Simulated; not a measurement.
# Si53H2: geometry relaxation (part 1 of 5)

System: Si53H2 (defect cell, 55 atoms in the cell).
Method: DFT PBE, scalar-relativistic, plane waves, PAW, spin-polarised.

The structure derives from an entry of the Crystallography Open Database. Figures and captions count atoms from 1; the log counts them from 0 in places.

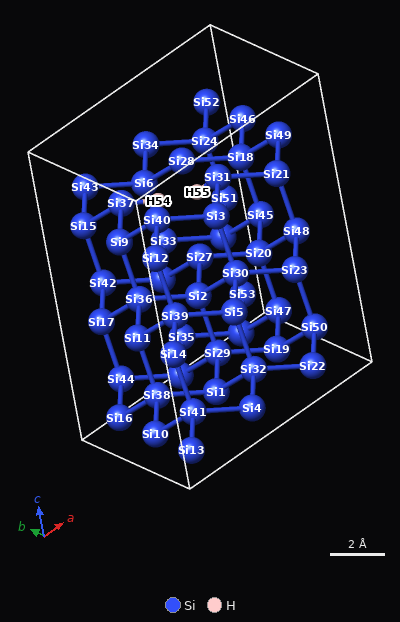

**Figure 1.** The starting structure (ball-and-stick view of the cell of the calculation, seen slightly off an axis; atoms are numbered from 1 in the order of the input).

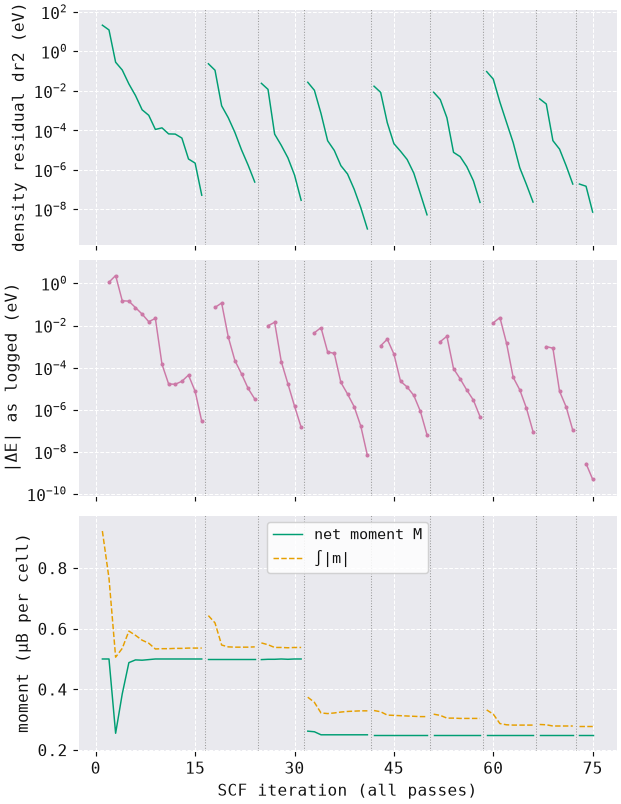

**Figure 2.** Convergence of the self-consistent field: density residual dr2, size of the energy change and magnetic moment against the SCF iteration. The dotted lines part the SCF passes of the relaxation: geometry steps, rejected trials and re-solves on a re-selected basis. The 9 passes take 3 to 16 iterations each, 75 in all. The net moment goes from 0.5 to 0.2 μB per cell.

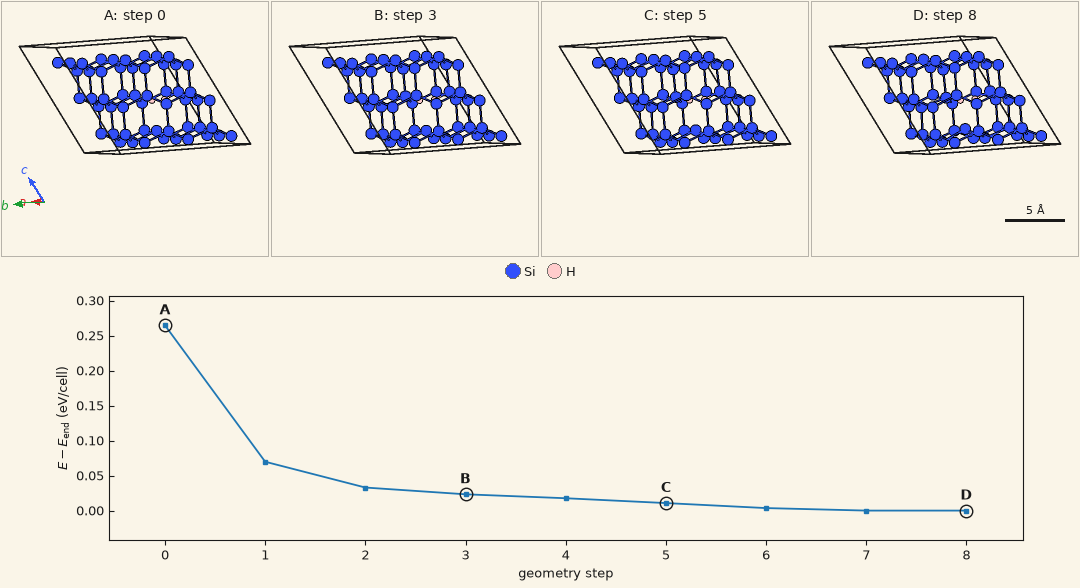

**Figure 3.** Frames of the relaxation (ball-and-stick view of the cell of the calculation (origin shifted), seen at an oblique angle) above the curves, on which the letters mark them (the first geometry is step 0 here and step 1 in the log).

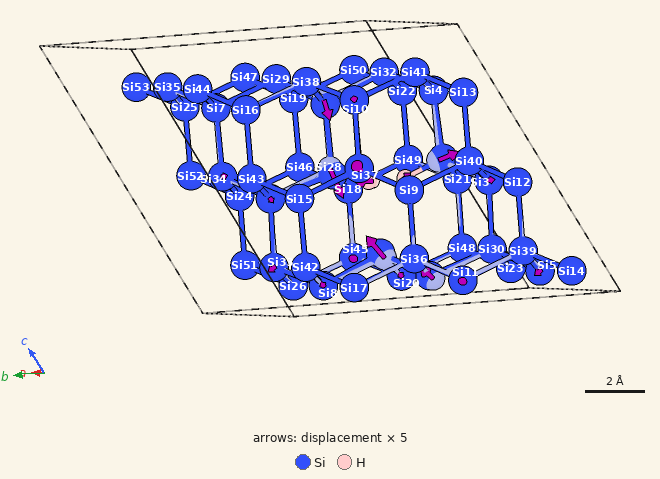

**Figure 4.** Start (faint) and end (solid) with the displacements as pink arrows, magnified 5 times (ball-and-stick view of the cell of the calculation (origin shifted), seen at an oblique angle). Over 8 geometry steps the energy falls by 0.264 eV per cell of the calculation. Largest force component: 1.5 eV/Å at the start, 0.023 eV/Å at the end. Si28 moves most: 0.24 Å. By element the largest moves are Si 0.24 Å, H 0.17 Å. The cell doesn't change. Among the contacts that change: Si31–H55 1.402 → 1.494 Å, Si1–Si29 2.368 → 2.439 Å, Si1–Si28 2.368 → 2.433 Å, Si37–H54 1.470 → 1.497 Å. Among the angles that change: Si1–Si29–Si2 109.5° → 116.8°, Si15–Si37–H54 110.7° → 104.0°, Si28–Si1–Si29 109.5° → 114.5°. (Atoms are counted from 1 in the order of the input.)

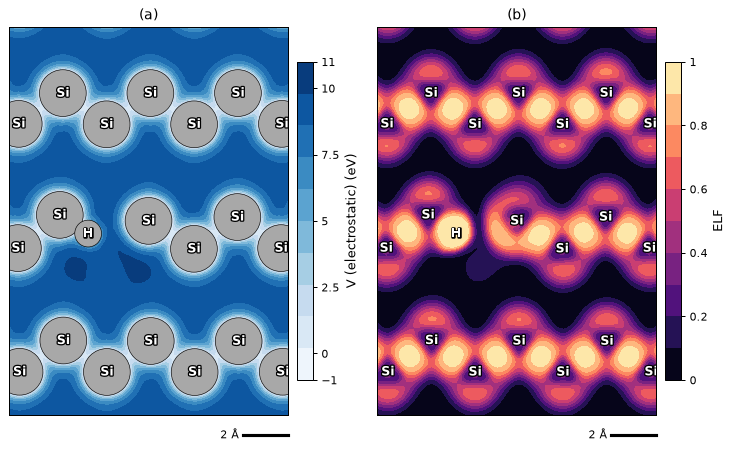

**Figure 5.** (a) electrostatic potential energy of an electron; (b) ELF on the (011̄) plane of the calculation cell. Grey discs, where drawn, cover atomic cores. The section cuts through Si and H sites. Outside the cores the potential energy rises away from the atoms and is highest about 1.6 Å from the nearest atoms; outside the discs it spans about 11 eV, and its zero is arbitrary. The fields are those of the smooth PAW valence density.

The input that produced these results follows, with the program's output.

The input:
```yaml
crystal:
  lattice:
    - [8.2045149731, 0.0, -8.2045149731]
    - [0.0, 8.2045149731, -8.2045149731]
    - [8.2045149731, 8.2045149731, 0.0]
  atoms:
    - { symbol: Si, position: [0.4166666667, 0.4166666667, 0.0833333333] }
    - { symbol: Si, position: [0.4166666667, 0.4166666667, 0.4166666667] }
    - { symbol: Si, position: [0.4166666667, 0.0833333333, 0.75] }
    - { symbol: Si, position: [0.4166666667, 0.0833333333, 0.0833333333] }
    - { symbol: Si, position: [0.4166666667, 0.0833333333, 0.4166666667] }
    - { symbol: Si, position: [0.4166666667, 0.75, 0.75] }
    - { symbol: Si, position: [0.4166666667, 0.75, 0.0833333333] }
    - { symbol: Si, position: [0.4166666667, 0.75, 0.4166666667] }
    - { symbol: Si, position: [0.0833333333, 0.4166666667, 0.75] }
    - { symbol: Si, position: [0.0833333333, 0.4166666667, 0.0833333333] }
    - { symbol: Si, position: [0.0833333333, 0.4166666667, 0.4166666667] }
    - { symbol: Si, position: [0.0833333333, 0.0833333333, 0.75] }
    - { symbol: Si, position: [0.0833333333, 0.0833333333, 0.0833333333] }
    - { symbol: Si, position: [0.0833333333, 0.0833333333, 0.4166666667] }
    - { symbol: Si, position: [0.0833333333, 0.75, 0.75] }
    - { symbol: Si, position: [0.0833333333, 0.75, 0.0833333333] }
    - { symbol: Si, position: [0.0833333333, 0.75, 0.4166666667] }
    - { symbol: Si, position: [0.75, 0.4166666667, 0.75] }
    - { symbol: Si, position: [0.75, 0.4166666667, 0.0833333333] }
    - { symbol: Si, position: [0.75, 0.4166666667, 0.4166666667] }
    - { symbol: Si, position: [0.75, 0.0833333333, 0.75] }
    - { symbol: Si, position: [0.75, 0.0833333333, 0.0833333333] }
    - { symbol: Si, position: [0.75, 0.0833333333, 0.4166666667] }
    - { symbol: Si, position: [0.75, 0.75, 0.75] }
    - { symbol: Si, position: [0.75, 0.75, 0.0833333333] }
    - { symbol: Si, position: [0.75, 0.75, 0.4166666667] }
    - { symbol: Si, position: [0.5, 0.5, 0.5] }
    - { symbol: Si, position: [0.5, 0.5, 0.8333333333] }
    - { symbol: Si, position: [0.5, 0.5, 0.1666666667] }
    - { symbol: Si, position: [0.5, 0.1666666667, 0.5] }
    - { symbol: Si, position: [0.5, 0.1666666667, 0.8333333333] }
    - { symbol: Si, position: [0.5, 0.1666666667, 0.1666666667] }
    - { symbol: Si, position: [0.5, 0.8333333333, 0.5] }
    - { symbol: Si, position: [0.5, 0.8333333333, 0.8333333333] }
    - { symbol: Si, position: [0.5, 0.8333333333, 0.1666666667] }
    - { symbol: Si, position: [0.1666666667, 0.5, 0.5] }
    - { symbol: Si, position: [0.1666666667, 0.5, 0.8333333333] }
    - { symbol: Si, position: [0.1666666667, 0.5, 0.1666666667] }
    - { symbol: Si, position: [0.1666666667, 0.1666666667, 0.5] }
    - { symbol: Si, position: [0.1666666667, 0.1666666667, 0.8333333333] }
    - { symbol: Si, position: [0.1666666667, 0.1666666667, 0.1666666667] }
    - { symbol: Si, position: [0.1666666667, 0.8333333333, 0.5] }
    - { symbol: Si, position: [0.1666666667, 0.8333333333, 0.8333333333] }
    - { symbol: Si, position: [0.1666666667, 0.8333333333, 0.1666666667] }
    - { symbol: Si, position: [0.8333333333, 0.5, 0.5] }
    - { symbol: Si, position: [0.8333333333, 0.5, 0.8333333333] }
    - { symbol: Si, position: [0.8333333333, 0.5, 0.1666666667] }
    - { symbol: Si, position: [0.8333333333, 0.1666666667, 0.5] }
    - { symbol: Si, position: [0.8333333333, 0.1666666667, 0.8333333333] }
    - { symbol: Si, position: [0.8333333333, 0.1666666667, 0.1666666667] }
    - { symbol: Si, position: [0.8333333333, 0.8333333333, 0.5] }
    - { symbol: Si, position: [0.8333333333, 0.8333333333, 0.8333333333] }
    - { symbol: Si, position: [0.8333333333, 0.8333333333, 0.1666666667] }
    - { symbol: H, position: [0.3218396398, 0.4450547764, 0.7832037255], spin: 1.0 }
    - { symbol: H, position: [0.4554955255, 0.3144190098, 0.7764227814], spin: 1.0 }
  host:
    lattice:
      - [0.0, 2.7348383244, 2.7348383244]
      - [2.7348383244, 0.0, 2.7348383244]
      - [2.7348383244, 2.7348383244, 0.0]
    atoms:
      - { symbol: Si, position: [0.75, 0.75, 0.75] }
      - { symbol: Si, position: [0.5, 0.5, 0.5] }
basis:
  ecutwfc: 420
  xc_grid: 2
kpoints:
  mp_grid: { grid: [2, 2, 2], shift: [0.0, 0.0, 0.0] }
hamiltonian:
  xc: pbe
scf:
  occupations: { method: gaussian, width: 0.01 }
output:
  forces: true
  stress: false
  eigenvalues: true
  populations: true
  charged_corrections: { defect_position: [0.41666667, 0.41666667, 0.75] }
  write_density: true
  write_potential: true
  elf: true
  volumetric_format: npy
magnetization:
  spin_polarized: true
relax:
  adjacent_minimum: "off"
  f_tol: 0.025
  max_steps: 60
```

Launched with:
```bash
dft run input.yaml --threads 8 --pin off --max-ram 22528MiB --backend cpu --events-out ev --progress --plain --runs-dir out
```

The program's output:
```
Engine: dft, aarch64-unknown-linux-gnu
Pseudopotentials: kind: paw
Pseudopotential: Si, paw, valence charge 4, recommended cutoff 420 eV (normal), Si.paw
Pseudopotential: H, paw, valence charge 1, recommended cutoff 420 eV (normal), H.paw
Functional definition: PBE
  parameter kappa = 0.804
  parameter beta = 0.06672455060314922
  exchange = pbe_x(kappa = kappa, mu = beta*pi^2/3)
  correlation = pbe_c(beta = beta)
Crystal: 55 atoms, lattice volume = 1104.559 Å³
Basis set: ecut = 420 eV, 21595 PW (Γ), exchange–correlation on 160×160×160 points (8 copies of the dense FFT grid, shifted against one another)
Bands: 163, of which v1, the nominal top of the filled ones, is band 107 counted from 1 (106 counted from 0)
Symmetry: 1 space group operations
Space group: P1 (ITA 1), of the structure as read, at distance tolerance 1.0e-4 Å
Magnetic group: BNS 1.1 (UNI 1), of the structure as read, at distance tolerance 1.0e-4 Å
k-points: 8
Non-local potential: Si, projectors of the file, l = 0: 2, l = 1: 2, l = 2: 2
Non-local potential: H, projectors of the file, l = 0: 2, l = 1: 1
PAW form: soft (Blöchl's): semilocal exchange-correlation on the pseudo side does not see the compensation charge
PAW one-centre angular grid: Si, 110 points (default); XC on 64 Gauss nodes
PAW one-centre angular grid: H, 110 points (default); XC on 64 Gauss nodes
Initial density: superposition of atomic densities (chi_scale 0.1, normalization cell)
Starting moments: Σ|m| = 2 μB on 2 of 55 sites
Initial wavefunctions: pseudopotential atomic-orbital guess
Functional: x = pbe(κ = 0.804, μ = 0.2195149727645171), c = pbe(β = 0.06672455060314922)
SCF iter   1: F=—  HF=-33729.462174 eV  |F-HF|=—  |Δ(HF+E_count)|=         —  Δρ=2.53e-2 (↑2.29e-2 ↓2.53e-2)  dr2=2.14e1  dr2_m=5.19e-1  M=0.500 μB ∫|m|=0.922 μB  β_m=0.30  ethr=3.10e-3  ⟨swp⟩=6.1  Hψ=12199  notcnv=0  defer=379
preconditioner: auto → Resta (q_TF=auto, 2.075 Å⁻¹)  ε∞=5.2  [insulator: Δε(μ)=0.027 eV  Ē_g=7.999 eV  σ=0.010 eV  W_gap=0.95  n_scr=168 (ndim 8)  ℏωp=16.3 eV  f_vac=0.000  D(μ)=2.39/eV (n_scr^D=0)  ε∞_Penn≈5.2]
spin=Collinear: Resta preconditioning applied to the charge; magnetization (m = ρ↑ − ρ↓) channel mixes plain (no charge-response kernel on spin).
SCF iter   2: F=—  HF=-33728.324115 eV  |F-HF|=—  |Δ(HF+E_count)|=    1.14e0  Δρ=1.93e-2 (↑1.71e-2 ↓1.93e-2)  dr2=1.23e1  dr2_m=3.46e-1  M=0.500 μB ∫|m|=0.766 μB  β_m=0.30  ethr=3.10e-3  ⟨swp⟩=1.6  Hψ=3460  notcnv=0  defer=503
SCF iter   3: F=—  HF=-33725.961788 eV  |F-HF|=—  |Δ(HF+E_count)|=    2.36e0  Δρ=5.95e-3 (↑5.95e-3 ↓4.24e-3)  dr2=2.85e-1  dr2_m=2.09e-1  M=0.255 μB ∫|m|=0.506 μB  β_m=0.30  ethr=3.10e-3  ⟨swp⟩=2.2  Hψ=3430  notcnv=0  defer=503
SCF iter   4: F=—  HF=-33726.112042 eV  |F-HF|=—  |Δ(HF+E_count)|=   1.50e-1  Δρ=4.20e-3 (↑4.20e-3 ↓3.30e-3)  dr2=1.15e-1  dr2_m=1.20e-1  M=0.385 μB ∫|m|=0.535 μB  β_m=0.30  ethr=1.33e-4  ⟨swp⟩=2.2  Hψ=4049  notcnv=0  defer=788
SCF iter   5: F=—  HF=-33726.254802 eV  |F-HF|=—  |Δ(HF+E_count)|=   1.43e-1  Δρ=2.81e-3 (↑2.81e-3 ↓2.58e-3)  dr2=2.27e-2  dr2_m=6.79e-2  M=0.488 μB ∫|m|=0.592 μB  β_m=0.30  ethr=5.36e-5  ⟨swp⟩=2.8  Hψ=3360  notcnv=0  defer=788
SCF iter   6: F=—  HF=-33726.325536 eV  |F-HF|=—  |Δ(HF+E_count)|=   7.07e-2  Δρ=2.05e-3 (↑1.94e-3 ↓2.05e-3)  dr2=5.84e-3  dr2_m=3.90e-2  M=0.497 μB ∫|m|=0.578 μB  β_m=0.30  ethr=1.06e-5  ⟨swp⟩=2.5  Hψ=3735  notcnv=0  defer=788
SCF iter   7: F=—  HF=-33726.360383 eV  |F-HF|=—  |Δ(HF+E_count)|=   3.48e-2  Δρ=1.60e-3 (↑1.40e-3 ↓1.60e-3)  dr2=1.11e-3  dr2_m=2.26e-2  M=0.496 μB ∫|m|=0.562 μB  β_m=0.30  ethr=2.73e-6  ⟨swp⟩=2.1  Hψ=3642  notcnv=0  defer=788
Mixer restart at iter 7: flushing history
spin-set hold released at iteration 7 (site moments contracting): the magnetisation degrees of freedom join the quasi-Newton model from the next iteration; the mixer history was flushed
SCF iter   8: F=—  HF=-33726.375557 eV  |F-HF|=—  |Δ(HF+E_count)|=   1.52e-2  Δρ=1.22e-3 (↑1.07e-3 ↓1.22e-3)  dr2=5.83e-4  dr2_m=1.32e-2  M=0.498 μB ∫|m|=0.552 μB  β_m=0.65  ethr=5.17e-7  ⟨swp⟩=2.9  Hψ=4100  notcnv=0  defer=788
SCF iter   9: F=—  HF=-33726.397229 eV  |F-HF|=—  |Δ(HF+E_count)|=   2.17e-2  Δρ=8.27e-5 (↑8.27e-5 ↓7.96e-5)  dr2=1.12e-4  dr2_m=5.67e-5  M=0.500 μB ∫|m|=0.533 μB  β_m=0.82  ethr=2.72e-7  ⟨swp⟩=3.9  Hψ=5617  notcnv=0  defer=788
SCF iter  10: F=—  HF=-33726.397373 eV  |F-HF|=—  |Δ(HF+E_count)|=   1.44e-4  Δρ=3.99e-5 (↑3.99e-5 ↓3.38e-5)  dr2=1.35e-4  dr2_m=7.45e-6  M=0.500 μB ∫|m|=0.534 μB  β_m=0.77  ethr=5.25e-8  ⟨swp⟩=2.3  Hψ=4059  notcnv=0  defer=788
SCF iter  11: F=—  HF=-33726.397390 eV  |F-HF|=—  |Δ(HF+E_count)|=   1.68e-5  Δρ=4.28e-5 (↑1.37e-5 ↓4.28e-5)  dr2=6.66e-5  dr2_m=7.02e-6  M=0.500 μB ∫|m|=0.534 μB  β_m=0.80  ethr=5.25e-8  ⟨swp⟩=2.0  Hψ=3166  notcnv=0  defer=788
SCF iter  12: F=—  HF=-33726.397406 eV  |F-HF|=—  |Δ(HF+E_count)|=   1.63e-5  Δρ=4.04e-5 (↑8.02e-6 ↓4.04e-5)  dr2=6.52e-5  dr2_m=5.45e-6  M=0.500 μB ∫|m|=0.535 μB  β_m=0.90  ethr=3.11e-8  ⟨swp⟩=2.0  Hψ=3136  notcnv=0  defer=788
SCF iter  13: F=—  HF=-33726.397429 eV  |F-HF|=—  |Δ(HF+E_count)|=   2.25e-5  Δρ=3.28e-5 (↑6.01e-6 ↓3.28e-5)  dr2=4.11e-5  dr2_m=3.71e-6  M=0.500 μB ∫|m|=0.535 μB  β_m=0.95  ethr=3.05e-8  ⟨swp⟩=2.5  Hψ=3388  notcnv=0  defer=788
SCF iter  14: F=—  HF=-33726.397473 eV  |F-HF|=—  |Δ(HF+E_count)|=   4.45e-5  Δρ=1.11e-5 (↑5.27e-6 ↓1.11e-5)  dr2=3.57e-6  dr2_m=5.75e-7  M=0.500 μB ∫|m|=0.536 μB  β_m=0.97  ethr=7.30e-9  ⟨swp⟩=18.0  Hψ=26683  notcnv=0
SCF iter  15: F=—  HF=-33726.397481 eV  |F-HF|=—  |Δ(HF+E_count)|=   7.50e-6  Δρ=6.49e-6 (↑1.88e-6 ↓6.49e-6)  dr2=2.21e-6  dr2_m=1.08e-7  M=0.500 μB ∫|m|=0.536 μB  β_m=0.99  ethr=1.67e-9  ⟨swp⟩=15.0  Hψ=23756  notcnv=0
SCF iter  16: F=-33726.397481 eV  HF=-33726.397481 eV  |F-HF|=9.25e-9  |Δ(HF+E_count)|=   2.84e-7  Δρ=1.20e-6 (↑1.08e-6 ↓1.20e-6)  dr2=5.21e-8  dr2_m=9.14e-9  M=0.500 μB ∫|m|=0.536 μB  ethr=1.03e-9  ⟨swp⟩=12.1  Hψ=18699  notcnv=0
SCF 1 converged in 16 iterations: F = -33726.397481 eV  dr2 = 5.21e-8
  greatest PAW one-centre occupation: 0.662 electrons in one spin orbital (limit 2), on the Si atom at site 26 (counted from 0), in its partial waves of l = 0
relax step   1: F+E_penalty+E_count = -33726.39748100 eV  Δ(F+E_penalty+E_count) = +0.000e0 eV  max|allowed force component| = 1.462e0 eV/Å  Δτ_max = 0.0000 Å  (16 SCF iters, dr2 threshold 1.56e-5 eV, accepted)
Initial density: handed on by an earlier stage of this run
Starting moments: Σ|m| = 2 μB on 2 of 55 sites; this step starts from the density that it was given
Initial wavefunctions: those handed on with the density
iter 1 solved again at ethr=1.08e-4 eV; its pass at ethr=3.10e-3 eV (dr2=2.31e-1 eV) is discarded
```

Timing: the PBE relaxation behind this (55 atoms in its input) took 6.4 min (wall time) on 8 threads of Arm Neoverse V2, with a peak memory of 8.2 GiB. The machine was shared with other jobs. The program was a development build.
